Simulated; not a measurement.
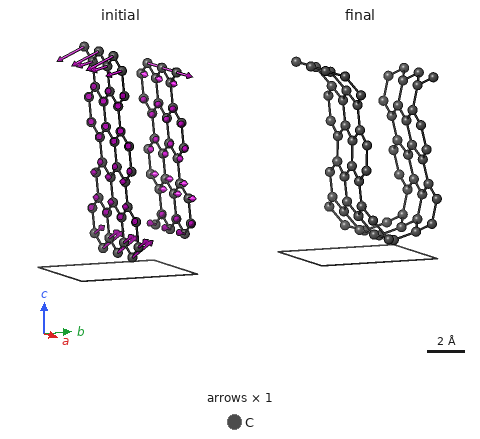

The structure of a slab of composition C (cut from the R-3m phase) before (left) and after (right) a relaxation, at one scale. The purple arrows give the displacements, at their true length.

Style: ball-and-stick. Shown: the 3 × 1 repeat of the cell, outlined in the plane, without the vacuum (origin shifted), slightly off an axis.

Case: (0 2 1) slab, atoms relaxed. The slab is the (0 2 1) face of C.

All numbers below come from DFT PBEsol, scalar-relativistic, plane waves, PAW.

The input:
```yaml
crystal:
  lattice:
    - [2.458910253, 0.0, 0.0]
    - [-1.2294551265, 7.2311265235, 0.0]
    - [0.0, 0.0, 26.3024263667]
  atoms:
    - { symbol: C, position: [0.8665484865, 0.7330969729, 0.285144796] }
    - { symbol: C, position: [0.3617707433, 0.7235414866, 0.3120037408] }
    - { symbol: C, position: [0.6093215631, 0.2186431261, 0.3254299423] }
    - { symbol: C, position: [0.1045438199, 0.2090876398, 0.3522888871] }
    - { symbol: C, position: [0.3520946396, 0.7041892793, 0.3657150886] }
    - { symbol: C, position: [0.8473168965, 0.694633793, 0.3925740334] }
    - { symbol: C, position: [0.0948677162, 0.1897354325, 0.4060002349] }
    - { symbol: C, position: [0.5900899731, 0.1801799462, 0.4328591798] }
    - { symbol: C, position: [0.8376407928, 0.6752815857, 0.4462853813] }
    - { symbol: C, position: [0.3328630497, 0.6657260993, 0.4731443261] }
    - { symbol: C, position: [0.5804138694, 0.1608277388, 0.4865705276] }
    - { symbol: C, position: [0.0756361263, 0.1512722525, 0.5134294724] }
    - { symbol: C, position: [0.323186946, 0.646373892, 0.5268556739] }
    - { symbol: C, position: [0.8184092029, 0.6368184057, 0.5537146187] }
    - { symbol: C, position: [0.0659600226, 0.1319200452, 0.5671408202] }
    - { symbol: C, position: [0.5611822794, 0.1223645589, 0.5939997651] }
    - { symbol: C, position: [0.8087330992, 0.6174661984, 0.6074259666] }
    - { symbol: C, position: [0.303955356, 0.6079107121, 0.6342849114] }
    - { symbol: C, position: [0.5515061758, 0.1030123516, 0.6477111129] }
    - { symbol: C, position: [0.0467284326, 0.0934568653, 0.6745700577] }
    - { symbol: C, position: [0.2942792524, 0.5885585048, 0.6879962592] }
    - { symbol: C, position: [0.7895015092, 0.5790030184, 0.714855204] }
basis:
  ecutwfc: 420
kpoints:
  mp_grid: { grid: [14, 5, 1] }
hamiltonian:
  xc: pbesol
scf:
  occupations: { method: gaussian, width: 0.05 }
output:
  forces: true
  eigenvalues: true
  write_density: true
  write_potential: true
  elf: true
  volumetric_format: npy
relax:
  adjacent_minimum: "off"
  f_tol: 0.02
  max_steps: 60
efield:
  axis: 3
  dipole_correction: true
  ramp_width: 0.04
```

Run as
```bash
dft run input.yaml --threads 2 --pin off --max-ram 5120MiB --backend cpu --events-out ev --progress --plain --runs-dir out
```

Q: Summarise the run.

A: The run was cut off at its time limit before the relaxation converged, so the last structure is only a point on the way. The energy falls by 8.525 eV per cell of the calculation in 15 accepted moves (16 points after the start). The largest force component goes from 3 to 2.5 eV/Å. The line search rejected the trial step at point 3 of the run, counted from 0. The largest moves relative to the structure's centre, 1.78 Å, are those of C1 and C22. C1 goes at 61° to the normal (+c side). The cell stays as it was. Near-neighbour distances that change, for instance: C20–C22 3.868 → 1.375 Å, C1–C3 3.868 → 1.386 Å, C19–C20 1.420 → 1.440 Å, C15–C16 1.420 → 1.426 Å. New near contacts form, among them: C1–C3 (3.87 → 1.39 Å), C20–C22 (3.87 → 1.38 Å). Bond angles that change, for instance: C1–C2–C5 120.0° → 114.7°, C1–C2–C5 120.0° → 116.5°, C2–C1–C2 120.0° → 117.3°.

Timing: the PBEsol relaxation behind this (22 atoms in its input) was stopped at its time limit after 26 min of wall time on 2 threads of Arm Neoverse V2, with a peak memory of 1.2 GiB. The host was shared, so the time is rough. The program was a development build.
